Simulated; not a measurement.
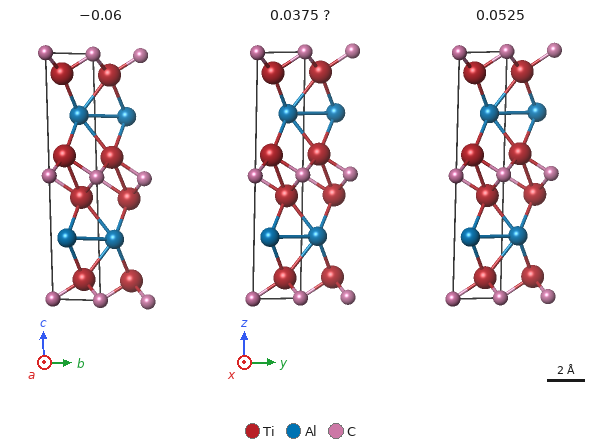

A scan of a crystal of Ti2AlC (P6_3/mmc): the cell is strained in shear in the yz plane, with the atoms kept at their fractional coordinates. x, y and z are the Cartesian axes of the input. The picture is a ball-and-stick view of the cell of the calculation, repeated 2 × 2 × 1 with one cell outlined, seen along the a axis.

These are results of DFT PBEsol, scalar-relativistic, plane waves, PAW, not measurements. Settings: plane-wave cutoff 420 eV; k-point mesh 18 × 18 × 4; occupations gaussian; smearing width 0.15 eV; no spin polarisation. Energies (free energies at the smearing named) are counted from the relaxed crystal.

```tsv
engineering shear strain	E − E(ref) (meV/atom)
−0.0600	23.9
−0.0300	6.0
0.0000	0.0
0.0075	0.4
0.0150	1.5
0.0225	3.4
0.0375	?
0.0450	13.5
0.0525	18.3
```

Q: Fill in the missing row.

A: A straight line between the two neighbours gives 10.1 meV/atom. A cubic through the four nearest rows (0.0150, 0.0225, 0.0450, 0.0525) gives, with Lagrange weights, (−0.2000)(1.5) + (0.5000)(3.4) + (1.0000)(13.5) + (−0.3000)(18.3) = 9.4 meV/atom. The calculation gives 9.3 meV/atom, so the cubic is 0.1 meV/atom too high and the straight line 0.8 meV/atom too high, as the curve bends upwards here.

The whole profile:

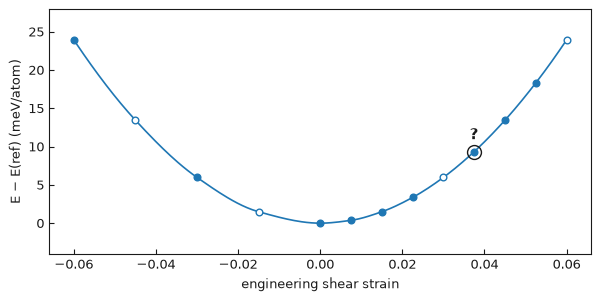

Cost: 9 of the runs behind this (PBEsol single point; inputs of 8 atoms) took 6.2 to 19 s of wall time each (median 15 s), on 2 threads of AMD EPYC 9R45 (Zen 5). Launch command: `dft run input.yaml --threads 2 --pin off --max-ram 5120MiB --backend cpu --events-out ev --progress --plain --runs-dir out`. The hosts were shared with other jobs. The program was a development build.
